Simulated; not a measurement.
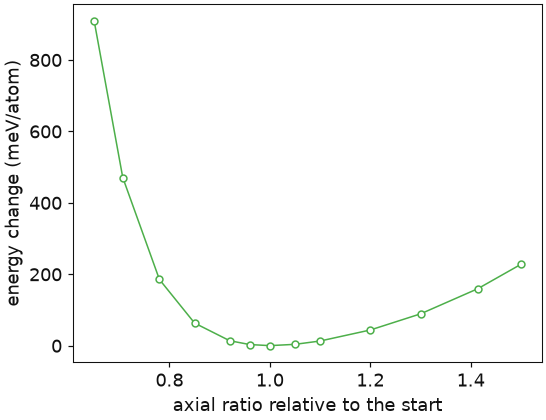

The picture above shows the energy change against relative axial ratio for CsCl, space group Fm-3m (No. 225).

Starting cell:
```xyz
2
Lattice="0.0000 3.5100 3.5100 3.5100 0.0000 3.5100 3.5100 3.5100 0.0000" Properties=species:S:1:pos:R:3 pbc="T T T"
Cs    0.0000    0.0000    0.0000
Cl    3.5100    3.5100    3.5100
```

Calculation: deformation of a crystal at fixed volume, lengths along the axis scaled against those across it, fractional coordinates fixed, by plane-wave density functional theory with PAW datasets, free energies less that of the undisturbed cell, pressure positive in compression; scalar-relativistic. Level: LDA, no spin polarisation.

wave cutoff 420 eV; k mesh 6×6×6; occupations Gaussian; smearing width 0.05 eV; k shift (0, 0, 0) (mesh steps); start as given; path tetragonal; axis direction (0, 0, 1) (Cartesian unit vector).

From this curve and the settings, what does the calculation give for the pressure and gap on the k mesh at the same points?

The pressure goes from 10.6 GPa at relative axial ratio 0.650 to 3.7 GPa at 1.500, not monotonically, with a low of −1.7 GPa at 1.000, and changes sign near 0.83 and 1.25. The gap on the k mesh stays open and runs from 1.242 eV at relative axial ratio 0.650 to 3.419 eV at 1.500, with its largest value, 4.475 eV, at 1.000.

| axial ratio relative to the start | pressure (GPa) | gap on the k mesh (eV) |
| --- | --- | --- |
| 0.650 | 10.6 | 1.242 |
| 0.707 | 5.4 | 2.378 |
| 0.780 | 1.5 | 3.349 |
| 0.850 | −0.5 | 3.928 |
| 0.920 | −1.4 | 4.277 |
| 0.960 | −1.7 | 4.400 |
| 1.000 | −1.7 | 4.475 |
| 1.050 | −1.6 | 4.418 |
| 1.100 | −1.4 | 4.344 |
| 1.200 | −0.5 | 4.156 |
| 1.300 | 0.6 | 3.931 |
| 1.414 | 2.3 | 3.647 |
| 1.500 | 3.7 | 3.419 |

Limits of the calculation: reference crystal is not relaxed.

Time and hardware: 13 of the runs behind this (LDA single point; inputs of 2 atoms) took 2.7 to 4.6 s of wall time each (median 3.4 s), on one thread of Arm Neoverse N1. Launch command: `dft run input.yaml --threads 1 --pin off --max-ram 2560MiB --backend cpu --events-out ev --progress --plain --runs-dir out`. The hosts were shared with other jobs. The program was a development build.
